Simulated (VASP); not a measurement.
## A series of single points on WO₃

System: WO₃ (4 atoms in the cell).
Method: Kohn-Sham DFT of a periodic cell, PBE, VASP PAW PBE potentials, recommended, no spin polarisation (VASP 6.6.1).

The 7 runs differ only in the geometry, by an even scaling of the cell at fixed fractional positions. The structure derives from a Materials Project entry.

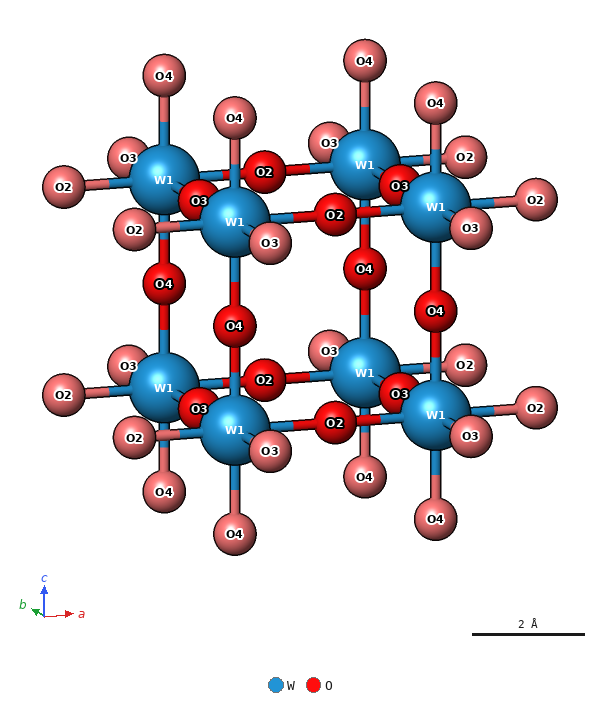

Figure 1. The structure of run 4 (ball-and-stick view of the cell of the calculation, seen slightly off an axis; neighbours outside the cell are drawn fainter; atoms are numbered from 1 in the order of the input).

## INCAR of run 4
```
SYSTEM = WO3
  PREC = Accurate
  ENCUT = 520
  EDIFF = 1E-7
  ISMEAR = -1
  SIGMA = 0.05
  LREAL = .FALSE.
  LASPH = .TRUE.
  NELM = 80
  ALGO = Normal
  ISIF = 2
  LWAVE = .FALSE.
  LCHARG = .FALSE.
  GGA = PE
  NBANDS = 24
```

## KPOINTS of run 4
```
Automatic mesh
0
G
  7 7 7
  0 0 0
```

## POSCAR of run 4
```
WO3
1.0
    3.8062047500      0.0000000000      0.0000000000
    0.0000000000      3.8062047500      0.0000000000
    0.0000000000      0.0000000000      3.8062047500
W O
1 3
Direct
    0.0000000000      0.0000000000      0.0000000000
    0.5000000000      0.0000000000      0.0000000000
    0.0000000000      0.5000000000      0.0000000000
    0.0000000000      0.0000000000      0.5000000000
```

Command:
```bash
cat potpaw_PBE.64/W_sv/POTCAR potpaw_PBE.64/O/POTCAR > POTCAR
mpirun -np 1 vasp_std > vasp.out
```

Run 5 has the same physical settings and fractional positions; its lattice vectors (Å) are:
```
   3.831412    0.000000    0.000000
   0.000000    3.831412    0.000000
   0.000000    0.000000    3.831412
```

## Results, with one run withheld

```tsv
run	volume per atom (Å³)	free energy per atom, from the lowest run given (meV)	pressure (GPa)	gap on the mesh (eV)
1	12.958	76.55	23.58	0.78
2	13.234	41.44	16.86	0.75
3	13.510	17.27	10.84	0.72
4	13.785	2.96	5.42	0.69
5	14.061	?	?	?
6	14.337	0.00	−3.80	0.63
7	14.612	9.58	−7.71	0.60
```

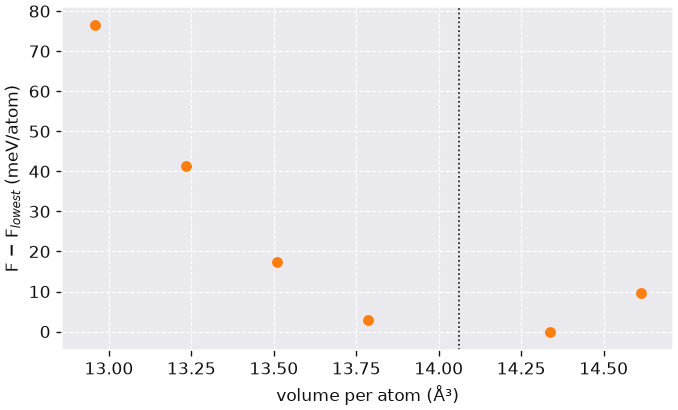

Figure 2. Free energy per atom of the runs given; the dotted line marks run 5.

Fit the runs given and predict run 5.

A cubic polynomial in V^(−2/3) (the Birch–Murnaghan form), fitted to the 6 runs given, misses them by at most 0.02 meV per atom. With x = V^(−2/3) − 0.17450 Å⁻², it reads F = 5.5947 + 5093.7 x + 7.9239e+05 x² + 8.9737e+05 x³ (meV per atom). At run 5 it gives −2.50 meV per atom, and the run itself gives −2.50. The slope of the fit gives a pressure −dF/dV of 0.79 GPa there, and the run prints 0.52 GPa. The two needn't agree exactly: the fit is approximate, and the printed stress carries an error of its own. The fit has its minimum at 14.109 Å³ per atom, where V d²F/dV² gives 232 GPa: the bulk modulus at this level, since symmetry fixes the shape and the positions. The gap on the mesh goes, without turning, from 0.78 eV in run 1 to 0.60 eV in run 7; run 5 has 0.66 eV. These are gaps of this functional on this mesh, which can miss the band edges; they aren't the measured gap.

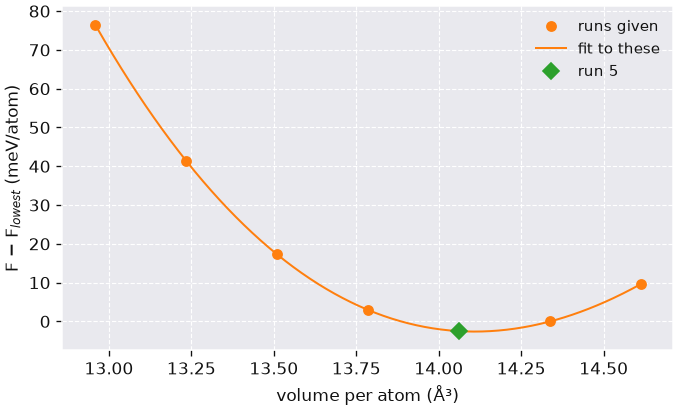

Figure 3. The fit and the withheld run.

## OSZICAR and lines of OUTCAR (run 5)
```
N       E                     dE             d eps       ncg     rms          rms(c)
DAV:   1     0.275247503586E+03    0.27525E+03   -0.17116E+04   960   0.136E+03
DAV:   2    -0.303116257746E+02   -0.30556E+03   -0.28848E+03  1184   0.390E+02
DAV:   3    -0.457286166968E+02   -0.15417E+02   -0.15332E+02  1192   0.887E+01
DAV:   4    -0.458804365001E+02   -0.15182E+00   -0.15181E+00  1048   0.100E+01
DAV:   5    -0.458823617122E+02   -0.19252E-02   -0.19252E-02  1216   0.109E+00    0.455E+01
DAV:   6    -0.369262883337E+02    0.89561E+01   -0.26680E+01   984   0.501E+01    0.953E+00
DAV:   7    -0.365480566798E+02    0.37823E+00   -0.28214E+00   992   0.156E+01    0.123E+01
DAV:   8    -0.365007932217E+02    0.47263E-01   -0.72001E-01  1080   0.109E+01    0.627E+00
DAV:   9    -0.363415438598E+02    0.15925E+00   -0.14907E-01  1056   0.482E+00    0.144E+00
DAV:  10    -0.363410703508E+02    0.47351E-03   -0.79698E-03  1112   0.648E-01    0.985E-01
DAV:  11    -0.363412148082E+02   -0.14446E-03   -0.15695E-02  1152   0.840E-01    0.363E-01
DAV:  12    -0.363393129109E+02    0.19019E-02   -0.40326E-03  1048   0.555E-01    0.408E-02
DAV:  13    -0.363393176782E+02   -0.47673E-05   -0.14528E-04  1064   0.113E-01    0.410E-02
DAV:  14    -0.363393128088E+02    0.48694E-05   -0.16800E-05  1056   0.337E-02    0.306E-02
DAV:  15    -0.363393127091E+02    0.99724E-07   -0.49422E-07  1032   0.636E-03
   1 F= -.36339313E+02 E0= -.36339227E+02  d E =-.170486E-03
[... from OUTCAR:]
  free energy    TOTEN  =       -36.33931271 eV
  energy without entropy =      -36.33914222  energy(sigma->0) =      -36.33922747
 E-fermi :   1.7576     XC(G=0):  -9.6211     alpha+bet : -9.1302
  free  energy   TOTEN  =       -36.3393127091 eV
  energy  without entropy=      -36.3391422229  energy(sigma->0) =      -36.33922747
```

Notes: Spin–orbit coupling is left out, which matters for W.

Wall-clock times with 4 atoms in the input: PBE single point, 12 s; PBE equation of state (6 runs), 16 to 23 s each. They ran on one MPI rank of AMD EPYC 9R45 (Zen 5). This isn't a like-for-like benchmark. The hosts were shared with other jobs.
